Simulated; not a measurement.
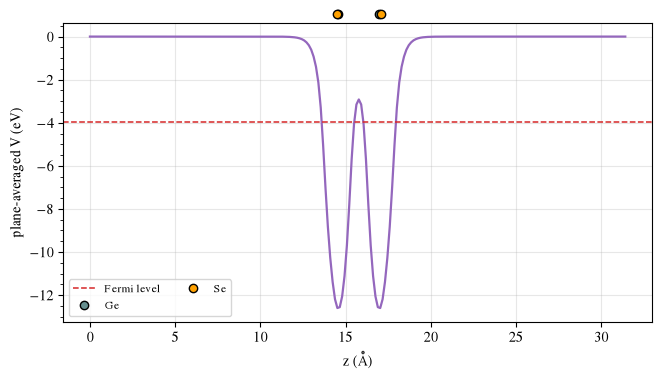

Figure 1: GeSe (slab). Plane average of the electrostatic potential (local pseudopotential plus Hartree) felt by an electron across the slab. Circles mark the heights of the atoms.

These are results of an electronic-structure code, DFT PBE+D3(BJ), spin-orbit coupling, plane waves, PAW, not measurements.

Core electrons are frozen (PAW), and the valence fields are smoothed inside the atomic spheres.

```
CELL_PARAMETERS angstrom
3.96270 0.00000 0.00000
0.00000 4.23370 0.00000
0.00000 0.00000 31.55813
ATOMIC_POSITIONS crystal
Ge 0.75000 0.59897 0.46161
Se 0.25000 0.01740 0.45880
Se 0.75000 0.51740 0.54120
Ge 0.25000 0.09897 0.53839
```

How far above the Fermi level of the calculation is the vacuum level?

Answer. 4.0 eV. The slab has a gap, so where the Fermi level lies in it, or at its edge, is a convention, and this isn't a work function in the metallic sense.

What are the slab's thickness and the vacuum gap?

Answer. The outermost nuclei are 2.6 Å apart, in 2 atomic planes; the rest of the cell's height, 29.0 Å, is vacuum.

Time and hardware: the PBE+D3(BJ) single point with spin-orbit coupling behind this (4 atoms in its input) took 7 min (wall time) on 2 threads of Intel Xeon Platinum 8259CL (Skylake/Cascade Lake), with a peak memory of 3.7 GiB. The host was shared with other jobs. The program was a development build.
